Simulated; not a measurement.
# Run report: Mo, geometry relaxation

Mo (Im-3m, 1 atom in the cell), computed with DFT PBE, scalar-relativistic, plane waves, PAW, no spin polarisation.

The structure derives from an entry of the Crystallography Open Database. It belongs to a series of runs on one base structure; here: cell and atoms relaxed tightly for response.

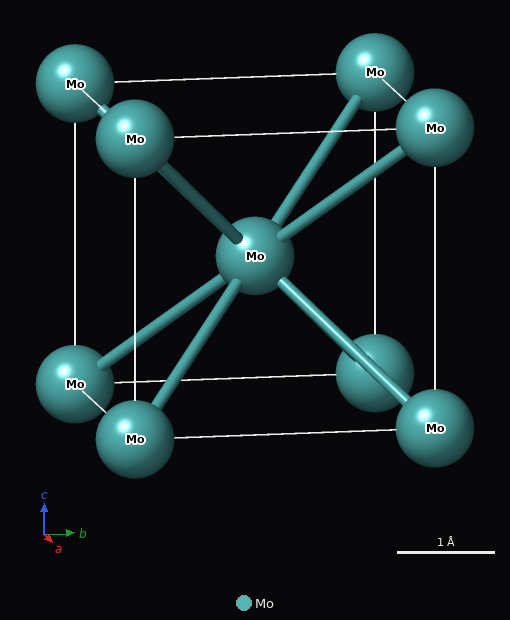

*The input geometry (ball-and-stick view of the cell 2 times as large as that of the calculation, set on its symmetry axes, seen slightly off an axis).*

Near neighbours in the crystal (not all of them lie inside the picture): Mo has 8 Mo at 2.74 Å.

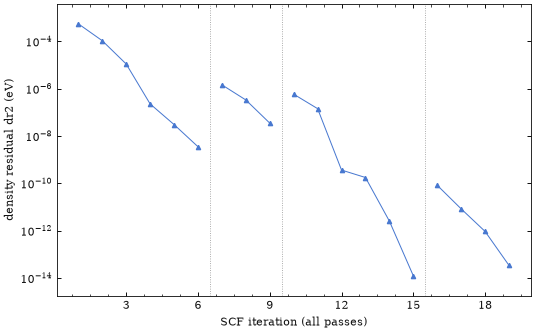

*Convergence of the self-consistent field: density residual dr2 against the SCF iteration. The dotted lines part the SCF passes of the relaxation: geometry steps, rejected trials and re-solves on a re-selected basis.*

The passes take 6, 3, 6 and 4 iterations.

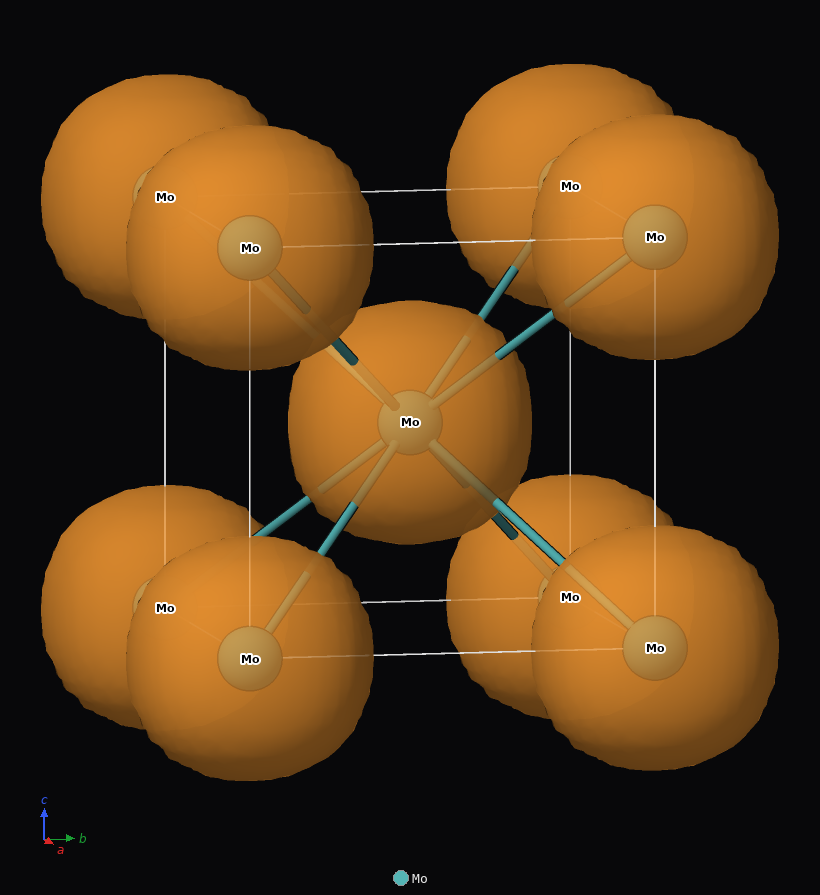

*Isosurface of the valence electron density at 0.8 e/Å³ (orange), seen slightly off an axis. Sticks mark near contacts. The outline is the cell set on symmetry axes.*

At this value the density breaks into separate islands; it holds about 70 % of the electrons treated as valence (semicore included). It is pinched off along the Mo–Mo (2.74 Å) contacts. On the grid the lowest density along these lines, outside the cores, is 0.37 e/Å³ (Mo–Mo, 2.74 Å). The plotted fields are those of the smooth pseudo-waves, so they aren't physical inside the PAW spheres.

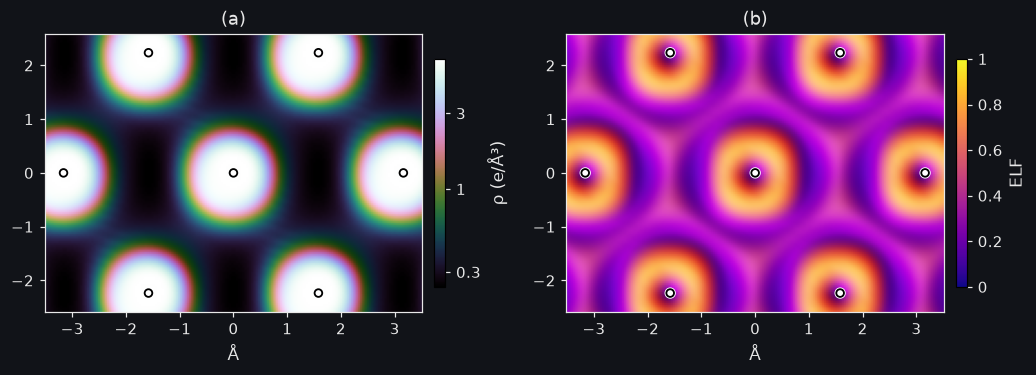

*(a) valence electron density; (b) electron localisation function on the (101̄) plane of the conventional cell. Circles mark the nuclei in the plane (Mo).*

The section cuts through Mo sites. Mo–Mo (2.74 Å): ρ at the midpoint is about 0.37 e/Å³; the ELF is about 0.30 at the midpoint; no localised pair between them. Away from the nuclei the density in this plane falls to 0.24 e/Å³ at its lowest. The strong features right at Mo lie inside the PAW spheres (semicore, d or f shells) and say nothing about bonding.

These pictures come from the run below.

**The input**
```yaml
crystal:
  lattice:
    - [-1.5802194356, 1.5802194356, 1.5802194356]
    - [1.5802194356, -1.5802194356, 1.5802194356]
    - [1.5802194356, 1.5802194356, -1.5802194356]
  atoms:
    - { symbol: Mo, position: [0.0, 0.0, 0.0] }
basis:
  ecutwfc: 420
kpoints:
  mp_grid: { grid: [20, 20, 20] }
hamiltonian:
  xc: pbe
scf:
  occupations: { method: fermi_dirac, width: 0.15 }
output:
  forces: true
  stress: true
  eigenvalues: true
  write_density: true
  write_potential: true
  elf: true
  volumetric_format: npy
relax:
  adjacent_minimum: "off"
  f_tol: 0.001
  max_steps: 60
  cell: { stress_tol: 0.01 }
```

Command:
```bash
dft run input.yaml --threads 1 --pin off --max-ram 3072MiB --backend cpu --events-out ev --progress --plain --runs-dir out
```

**Output**
```
Engine: dft, x86_64-unknown-linux-gnu
Pseudopotentials: kind: paw
Pseudopotential: Mo, paw, valence charge 14, recommended cutoff 420 eV (normal), Mo.paw
Functional definition: PBE
  parameter kappa = 0.804
  parameter beta = 0.06672455060314922
  exchange = pbe_x(kappa = kappa, mu = beta*pi^2/3)
  correlation = pbe_c(beta = beta)
Crystal: 1 atoms, lattice volume = 15.784 Å³
Basis set: ecut = 420 eV, 321 PW (Γ), exchange–correlation on 40×40×40 points (8 copies of the dense FFT grid, shifted against one another)
Bands: 11, of which v1, the nominal top of the filled ones, is band 7 counted from 1 (6 counted from 0)
Symmetry: 48 space group operations
Space group: Im-3m (ITA 229), of the structure as read, at distance tolerance 2.5e-5 Å
k-points: 256 of 8000
Non-local potential: Mo, projectors of the file, l = 0: 3, l = 1: 2, l = 2: 2, l = 3: 1
PAW form: soft (Blöchl's): semilocal exchange-correlation on the pseudo side does not see the compensation charge
PAW one-centre angular grid: Mo, 590 points (default); XC on 64 Gauss nodes
Initial density: superposition of atomic densities (neutral atoms: chi_scale 0, normalization atom), corrected by the library's trained network
Initial wavefunctions: pseudopotential atomic-orbital guess
Functional: x = pbe(κ = 0.804, μ = 0.2195149727645171), c = pbe(β = 0.06672455060314922)
SCF iter   1: F=—  HF=-4956.046620 eV  |F-HF|=—  |Δ(HF+E_count)|=         —  Δρ=2.69e-3  dr2=5.49e-4  ethr=1.77e-3  ⟨swp⟩=5.0  Hψ=15931  notcnv=0
preconditioner: auto → none  [metal: Δε(μ)=0.031 eV  Ē_g=8.245 eV  σ=0.150 eV  W_gap=0.05  n_scr=0 (ndim 8)  ℏωp=22.9 eV  f_vac=0.000  D(μ)=0.63/eV (n_scr^D=0)]
SCF iter   2: F=—  HF=-4956.046570 eV  |F-HF|=—  |Δ(HF+E_count)|=   4.99e-5  Δρ=1.33e-3  dr2=1.06e-4  ethr=3.92e-6  ⟨swp⟩=2.6  Hψ=6395  notcnv=0
SCF iter   3: F=—  HF=-4956.046589 eV  |F-HF|=—  |Δ(HF+E_count)|=   1.88e-5  Δρ=2.95e-4  dr2=1.10e-5  ethr=7.59e-7  ⟨swp⟩=2.0  Hψ=4628  notcnv=0
SCF iter   4: F=—  HF=-4956.046586 eV  |F-HF|=—  |Δ(HF+E_count)|=   2.83e-6  Δρ=6.35e-5  dr2=2.26e-7  ethr=7.83e-8  ⟨swp⟩=2.4  Hψ=4015  notcnv=0
iter 5 did not close the SCF: its close was put off for the readings that it lacked (scf_convergence_deferred on its scf_iter line)
SCF iter   5: F=-4956.046586 eV  HF=-4956.046586 eV  |F-HF|=2.10e-8  |Δ(HF+E_count)|=   1.81e-8  Δρ=2.23e-5  dr2=3.04e-8  ethr=1.62e-9  ⟨swp⟩=2.0  Hψ=4623  notcnv=0
SCF iter   6: F=-4956.046586 eV  HF=-4956.046586 eV  |F-HF|=2.38e-9  |Δ(HF+E_count)|=   1.00e-8  Δρ=8.14e-6  dr2=3.52e-9  ethr=2.17e-10  ⟨swp⟩=4.4  Hψ=14210  notcnv=0
SCF 1 converged in 6 iterations: F = -4956.046586 eV  dr2 = 3.52e-9
  greatest PAW one-centre occupation: 0.998 electrons in one spin orbital (limit 2), on the Mo atom at site 0 (counted from 0), in its partial waves of l = 0
relax step   1: F+E_penalty+E_count = -4956.04658578 eV  Δ(F+E_penalty+E_count) = +0.000e0 eV  max|allowed force component| = 0.000e0 eV/Å  Δτ_max = 0.0000 Å  P = +0.241 GPa  Ω = 15.784 Å³  (6 SCF iters, dr2 threshold 1.00e-7 eV, accepted)
Crystal: 1 atoms, lattice volume = 15.828 Å³
Initial density: handed on by an earlier stage of this run
Initial wavefunctions: those handed on with the density
iter 1 solved again at ethr=1.25e-8 eV; its pass at ethr=3.10e-3 eV (dr2=1.75e-6 eV) is discarded
SCF iter   1: F=—  HF=-4956.046539 eV  |F-HF|=—  |Δ(HF+E_count)|=         —  Δρ=1.56e-4  dr2=1.45e-6  ethr=1.25e-8  ⟨swp⟩=2.3  Hψ=19513  notcnv=0
preconditioner: auto → none  [metal: Δε(μ)=0.031 eV  Ē_g=8.219 eV  σ=0.150 eV  W_gap=0.05  n_scr=0 (ndim 8)  ℏωp=22.9 eV  f_vac=0.000  D(μ)=0.63/eV (n_scr^D=0)]
SCF iter   2: F=—  HF=-4956.046540 eV  |F-HF|=—  |Δ(HF+E_count)|=   5.19e-7  Δρ=8.13e-5  dr2=3.33e-7  ethr=1.03e-8  ⟨swp⟩=1.0  Hψ=2816  notcnv=0
SCF iter   3: F=-4956.046540 eV  HF=-4956.046540 eV  |F-HF|=2.77e-8  |Δ(HF+E_count)|=   2.56e-7  Δρ=1.50e-5  dr2=3.50e-8  ethr=7.14e-10  ⟨swp⟩=7.3  Hψ=15230  notcnv=0
SCF 2 converged in 3 iterations: F = -4956.046540 eV  dr2 = 3.50e-8
relax step   2: F+E_penalty+E_count = -4956.04654001 eV  Δ(F+E_penalty+E_count) = +4.577e-5 eV  max|allowed force component| = 0.000e0 eV/Å  Δτ_max = 0.0000 Å  P = -0.480 GPa  Ω = 15.828 Å³  energy of the carried Pulay correction = -1.290e-5 eV  (3 SCF iters, dr2 threshold 1.00e-7 eV, rejected (line search))
Crystal: 1 atoms, lattice volume = 15.799 Å³
iter 1 solved again at ethr=5.78e-9 eV; its pass at ethr=3.10e-3 eV (dr2=8.10e-7 eV) is discarded
SCF iter   1: F=—  HF=-4956.046592 eV  |F-HF|=—  |Δ(HF+E_count)|=         —  Δρ=1.04e-4  dr2=5.84e-7  ethr=5.78e-9  ⟨swp⟩=2.2  Hψ=19362  notcnv=0
preconditioner: auto → none  [metal: Δε(μ)=0.030 eV  Ē_g=8.235 eV  σ=0.150 eV  W_gap=0.05  n_scr=0 (ndim 8)  ℏωp=22.9 eV  f_vac=0.000  D(μ)=0.63/eV (n_scr^D=0)]
SCF iter   2: F=—  HF=-4956.046592 eV  |F-HF|=—  |Δ(HF+E_count)|=   1.34e-7  Δρ=5.22e-5  dr2=1.43e-7  ethr=4.17e-9  ⟨swp⟩=1.0  Hψ=2816  notcnv=0
SCF iter   3: F=—  HF=-4956.046593 eV  |F-HF|=—  |Δ(HF+E_count)|=   9.12e-8  Δρ=2.36e-6  dr2=3.63e-10  ethr=1.02e-9  ⟨swp⟩=1.2  Hψ=3117  notcnv=0
SCF iter   4: F=—  HF=-4956.046593 eV  |F-HF|=—  |Δ(HF+E_count)|=  9.09e-12  Δρ=1.08e-6  dr2=1.76e-10  ethr=2.59e-12  ⟨swp⟩=2.0  Hψ=4673  notcnv=0
SCF iter   5: F=—  HF=-4956.046593 eV  |F-HF|=—  |Δ(HF+E_count)|=  6.91e-11  Δρ=1.55e-7  dr2=2.53e-12  ethr=1.26e-12  ⟨swp⟩=3.0  Hψ=4575  notcnv=0
SCF iter   6: F=-4956.046593 eV  HF=-4956.046593 eV  |F-HF|=9.09e-13  |Δ(HF+E_count)|=  9.09e-13  Δρ=1.43e-8  dr2=1.24e-14  ethr=1.00e-12  ⟨swp⟩=4.2  Hψ=9334  notcnv=0
SCF 3 converged in 6 iterations: F = -4956.046593 eV  dr2 = 1.24e-14
relax step   3: F+E_penalty+E_count = -4956.04659253 eV  Δ(F+E_penalty+E_count) = -6.752e-6 eV  max|allowed force component| = 0.000e0 eV/Å  Δτ_max = 0.0000 Å  P = +0.000 GPa  Ω = 15.799 Å³  energy of the carried Pulay correction = -4.301e-6 eV  (6 SCF iters, accepted)
Initial wavefunctions: pseudopotential atomic-orbital guess (no wavefunctions were taken with the density)
iter 1 solved again at ethr=2.24e-8 eV; its pass at ethr=3.10e-3 eV (dr2=3.14e-6 eV) is discarded
SCF iter   1: F=—  HF=-4956.046595 eV  |F-HF|=—  |Δ(HF+E_count)|=         —  Δρ=1.81e-6  dr2=8.25e-11  ethr=2.24e-8  ⟨swp⟩=3.2  Hψ=24392  notcnv=0
eigensolver tolerance schedule: the retry pair's looser diagonalisation over-reported the residual by 38046.80 of it (diagonalisation noise at 0.38 of the residual, at the tolerance the schedule requests for it); recorded, not acted on — ethr = c·dr2/N_el stays at c = 1.0e-1
SCF iter   2: F=—  HF=-4956.046596 eV  |F-HF|=—  |Δ(HF+E_count)|=   5.80e-7  Δρ=6.72e-7  dr2=8.33e-12  ethr=5.89e-13 (applied; sched 1.00e-12)  ⟨swp⟩=3.0  Hψ=5739  notcnv=0
SCF iter   3: F=—  HF=-4956.046596 eV  |F-HF|=—  |Δ(HF+E_count)|=  8.19e-12  Δρ=2.17e-7  dr2=9.27e-13  ethr=5.95e-14 (applied; sched 1.00e-12)  ⟨swp⟩=2.3  Hψ=4607  notcnv=0
SCF iter   4: F=-4956.046596 eV  HF=-4956.046596 eV  |F-HF|=0.00e0  |Δ(HF+E_count)|=  1.82e-12  Δρ=2.62e-8  dr2=3.40e-14  ethr=1.00e-12  ⟨swp⟩=4.1  Hψ=9560  notcnv=0
SCF 4 converged in 4 iterations: F = -4956.046596 eV  dr2 = 3.40e-14
relax step   4: F+E_penalty+E_count = -4956.04659568 eV  Δ(F+E_penalty+E_count) = -3.150e-6 eV  max|allowed force component| = 0.000e0 eV/Å  Δτ_max = 0.0000 Å  P = +0.000 GPa  Ω = 15.799 Å³  stress off target by 1.38e-4 GPa  SCF on the basis re-selected at this cell (its energy is not comparable with the rows above)  (4 SCF iters)
basis re-selected at this cell: Δ(F+E_penalty+E_count) = -3.150e-6 eV, ΔP = -0.000 GPa vs the last step (what re-selecting the basis moved, of the pressure what is left beyond the Pulay correction that the steps carried, after the strain that the cell walked since its last selection, with what the two solves' SCF thresholds leave and, on support functions, any second-order correction that the steps lacked; it is no measure of the basis error at this ecutwfc). This SCF's stress stands 1.38e-4 GPa from its target on what of the cell is left free (relax.cell.stress_tol is 1.00e-2 GPa) and its largest allowed force component is 0.00e0 eV/Å (relax.f_tol is 1.00e-3 eV/Å): within both
SCF converged after 4 iterations
Free energy (F): -4956.046596 eV
Harris-Foulkes:  -4956.046596 eV  (|F-HF|=0.00e0)
Internal energy: -4955.998577 eV  (E = F + TS)
E sigma→0 (E₀):  -4956.022586 eV
Entropy (-TS):   -0.048019 eV (-48.019 meV/atom)
Fermi energy:    20.834780 eV
--- Per-component energies (eV) ---
  E_band       = -58.274521
  E_kinetic    = 440.617093
  E_local      = -791.521131  (includes V_loc(G=0)·N_el)
  E_nonlocal   = 142.568014
  E_hartree    = 261.445824
  E_xc         = -183.478660
  E_vxc        = -228.995112  (∫ρ·V_xc dr)
  E_paw        = -3201.181985  (= ΣΔE_a)
  E_vpaw       = -143.835071  (= ΣTr[D̂ρ^β])
  E_aug_tail   = 0.000042  (compensation charges beyond the density's cutoff)
  E_ewald      = -1624.447774
  E_smearing   = -0.048019  (= −TS)
  E_closure    = 0.000000  (closes the sum)
  Σ components = -4956.046596   (vs F -4956.046596, Δ=0.00e0)
--- Forces (eV/Å), atoms counted from 1 ---
  atom   1  Mo    -0.00000000    -0.00000000     0.00000000
  max |Σ_I F_I| component: 2.88e-32 eV/Å
--- Stress (GPa, compression-positive) ---
        0.000138       0.000000       0.000000
       -0.000000       0.000138       0.000000
        0.000000       0.000000       0.000138
  P = ⅓ Tr σ = 0.0001 GPa (0.001 kbar)
--- Band table (eV; the first three rows and the last of 256) ---
  k-point 0: bands = ["-40.4311", "-13.7152", "-13.7152", "-13.7152", "13.6537", "19.5040", "19.5040", "19.5040", "22.4880", "22.4880", "35.5249"]
  k-point 1: bands = ["-40.4251", "-13.7507", "-13.7261", "-13.7154", "13.7636", "19.4421", "19.4947", "19.6066", "22.3950", "22.4896", "35.6070"]
  k-point 2: bands = ["-40.4074", "-13.8529", "-13.7578", "-13.7161", "14.0807", "19.2677", "19.4546", "19.9109", "22.1767", "22.4978", "35.8137"]
  k-point 255: bands = ["-39.9993", "-14.6494", "-14.6494", "-14.6494", "15.4935", "15.4935", "24.7642", "24.7642", "24.7642", "29.8149", "29.8149"]
--- Relaxed structure (3 steps of the walk, 2 accepted, 1 SCFs on fresh bases) ---
  F+E_penalty+E_count = -4956.04659568 eV   max|allowed force component| = 0.000e0 eV/Å   (the final SCF, on the basis selected at the relaxed cell)
  cell:  # Å, volume = 15.7985 Å³
    - [-1.5807094223795668, 1.5807094223795668, 1.5807094223795668]
    - [1.5807094223795668, -1.5807094223795668, 1.5807094223795668]
    - [1.5807094223795668, 1.5807094223795668, -1.5807094223795668]
  atoms:
    - { symbol: Mo, position: [0.0, 0.0, 0.0] }
```

**Trajectory as extended XYZ (Å, eV, eV/Å), 4 frames, from step=1 to step=4**
```
1
Lattice="-1.5802 1.5802 1.5802 1.5802 -1.5802 1.5802 1.5802 1.5802 -1.5802" Properties=species:S:1:pos:R:3:forces:R:3 step=1 energy=-4956.04659 pressure_GPa=0.24
Mo    0.0000    0.0000    0.0000    0.0000   0.0000   0.0000
1
Lattice="-1.5817 1.5817 1.5817 1.5817 -1.5817 1.5817 1.5817 1.5817 -1.5817" Properties=species:S:1:pos:R:3:forces:R:3 step=2 energy=-4956.04654 pressure_GPa=-0.48 accepted=F
Mo    0.0000    0.0000    0.0000    0.0000   0.0000   0.0000
1
Lattice="-1.5807 1.5807 1.5807 1.5807 -1.5807 1.5807 1.5807 1.5807 -1.5807" Properties=species:S:1:pos:R:3:forces:R:3 step=3 energy=-4956.04659 pressure_GPa=0.00
Mo    0.0000    0.0000    0.0000    0.0000   0.0000   0.0000
1
Lattice="-1.5807 1.5807 1.5807 1.5807 -1.5807 1.5807 1.5807 1.5807 -1.5807" Properties=species:S:1:pos:R:3:forces:R:3 step=4 energy=-4956.04660 pressure_GPa=0.00
Mo    0.0000    0.0000    0.0000    0.0000   0.0000   0.0000
```

**Results in brief**

- outcome: converged
- space group (tolerance 0.01 Å): Im-3m (229)
- electrons treated: 14
- free energy: −4956.0466 eV
- Fermi energy: 20.835 eV
- gap on the k-point mesh: none (metallic)
- pressure: 0.00 GPa
- final volume: 15.80 Å³
- largest force (length of the vector) at the end: under 0.001 eV/Å
- final cell: a = 2.738 Å, b = 2.738 Å, c = 2.738 Å, α = 109.47°, β = 109.47°, γ = 109.47°
- hardware: 1 thread of Intel Xeon (Sapphire Rapids), 32 GiB of memory available, shared host
- wall time: 8.8 s
- peak memory: 0.4 GiB

**Notes**

Results are sensitive to the k-point mesh.
